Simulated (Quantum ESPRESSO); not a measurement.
# Energy of CsPbCl$_{3}$ along an even scaling of the cell

System: CsPbCl$_{3}$ (Pm-3m, 5 atoms in the cell).
Method: Kohn-Sham DFT of a periodic cell, PBE, SSSP 1.3 efficiency PBE, no spin polarisation (Quantum ESPRESSO 7.5).

The 7 runs differ only in the geometry, by an even scaling of the cell at fixed fractional positions. The structure derives from an entry of the Crystallography Open Database.

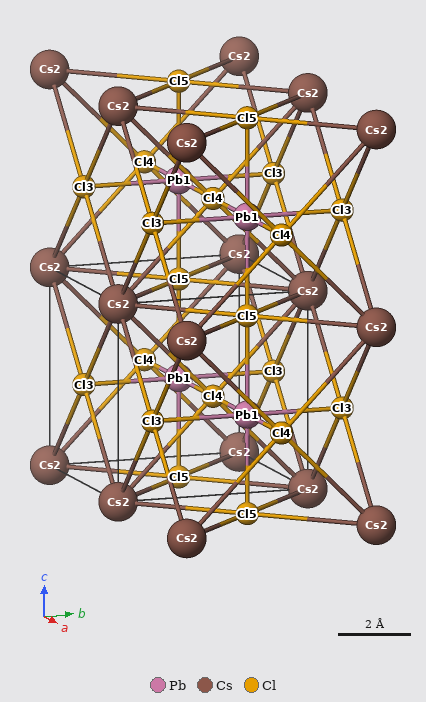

Figure 1. The structure of run 4 (ball-and-stick view of the cell of the calculation, repeated 2 × 1 × 2, seen slightly off an axis; atoms are numbered from 1 in the order of the input).

## Input of run 4
```
&CONTROL
  calculation = 'scf'
  prefix = 'pwscf'
  outdir = './tmp'
  pseudo_dir = './pseudo'
  tprnfor = .true.
  tstress = .true.
  disk_io = 'nowf'
/
&SYSTEM
  ibrav = 0
  nat = 5
  ntyp = 3
  ecutwfc = 55
  ecutrho = 440
  nbnd = 31
  occupations = 'smearing'
  smearing = 'fd'
  degauss = 0.00367493
/
&ELECTRONS
  conv_thr = 1d-09
  electron_maxstep = 120
  mixing_beta = 0.5
/
ATOMIC_SPECIES
Pb   207.2000 Pb.pbe-dn-kjpaw_psl.0.2.2.UPF
Cs   132.9055 Cs_pbe_v1.uspp.F.UPF
Cl    35.4500 cl_pbe_v1.4.uspp.F.UPF
CELL_PARAMETERS angstrom
   5.6050000000    0.0000000000    0.0000000000
   0.0000000000    5.6050000000    0.0000000000
   0.0000000000    0.0000000000    5.6050000000
ATOMIC_POSITIONS crystal
Pb     0.5000000000    0.5000000000    0.5000000000
Cs     0.0000000000    0.0000000000    0.0000000000
Cl     0.5000000000    0.0000000000    0.5000000000
Cl     0.0000000000    0.5000000000    0.5000000000
Cl     0.5000000000    0.5000000000    0.0000000000
K_POINTS automatic
5 5 5 0 0 0
```

Command:
```bash
OMP_NUM_THREADS=1 mpirun -n 2 pw.x -nk 2 -in pw.in > pw.out
```

Run 6 differs from it as follows:
```diff
-   5.6050000000    0.0000000000    0.0000000000
-   0.0000000000    5.6050000000    0.0000000000
-   0.0000000000    0.0000000000    5.6050000000
+   5.6787584584    0.0000000000    0.0000000000
+   0.0000000000    5.6787584584    0.0000000000
+   0.0000000000    0.0000000000    5.6787584584
```

## Results, with one run withheld

| run | volume per atom (Å³) | free energy per atom, from the lowest run given (meV) | pressure (GPa) | gap on the mesh (eV) |
| --- | --- | --- | --- | --- |
| 1 | 33.104 | 48.59 | 3.80 | 2.81 |
| 2 | 33.809 | 33.44 | 3.03 | 2.86 |
| 3 | 34.513 | 21.52 | 2.33 | 2.91 |
| 4 | 35.217 | 12.49 | 1.71 | 2.96 |
| 5 | 35.922 | 6.07 | 1.15 | 3.01 |
| 6 | 36.626 | ? | ? | ? |
| 7 | 37.330 | 0.00 | 0.19 | 3.08 |

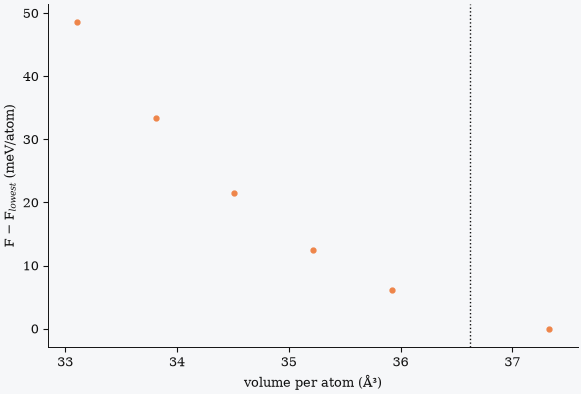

Figure 2. Free energy per atom of the runs given; the dotted line marks run 6.

Fit the runs given and predict run 6.

A cubic polynomial in V^(−2/3) (the Birch–Murnaghan form), fitted to the 6 runs given, misses them by at most 0.01 meV per atom. With x = V^(−2/3) − 0.09357 Å⁻², it reads F = 15.75 + 6945.7 x + 7.6417e+05 x² + 2.4193e+06 x³ (meV per atom). At run 6 it gives 1.98 meV per atom, and the run itself gives 1.98. The slope of the fit gives a pressure −dF/dV of 0.68 GPa there, and the run prints 0.65 GPa. The fit has no minimum inside this range. The gap on the mesh goes, without turning, from 2.81 eV in run 1 to 3.08 eV in run 7; run 6 has 3.04 eV. These are gaps of this functional on this mesh, which can miss the band edges; they aren't the measured gap.

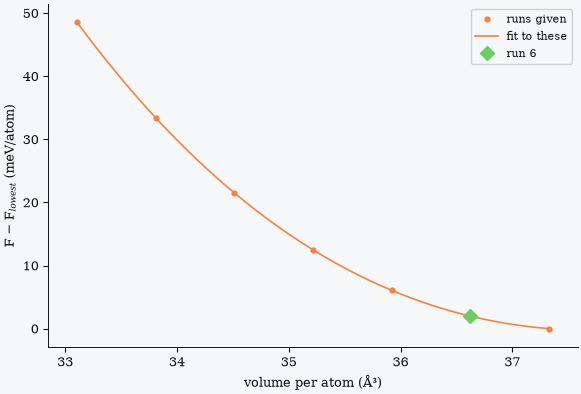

Figure 3. The fit and the withheld run.

## Some lines of the output (run 6)
```
[...]
     total energy              =   -1034.05093741 Ry
     total energy              =   -1034.05729223 Ry
     total energy              =   -1034.05761435 Ry
     total energy              =   -1034.05768843 Ry
     total energy              =   -1034.05768998 Ry
     total energy              =   -1034.05769413 Ry
     total energy              =   -1034.05769463 Ry
     total energy              =   -1034.05769480 Ry
     total energy              =   -1034.05769483 Ry
     the Fermi energy is     4.5919 ev
!    total energy              =   -1034.05769483 Ry
     The total energy is F=E-TS. E is the sum of the following terms:
     Computing stress (Cartesian axis) and pressure
          total   stress  (Ry/bohr**3)                   (kbar)     P=        6.46
```

Notes on the run: negative rho. Spin–orbit coupling is left out, which matters for Pb.

Time and hardware: 7 timed runs behind this (PBE single point; inputs of 5 atoms) took 31 to 39 s of wall time each (median 33 s), on 2 MPI ranks of AMD EPYC 9R45 (Zen 5). The hosts were shared with other jobs.
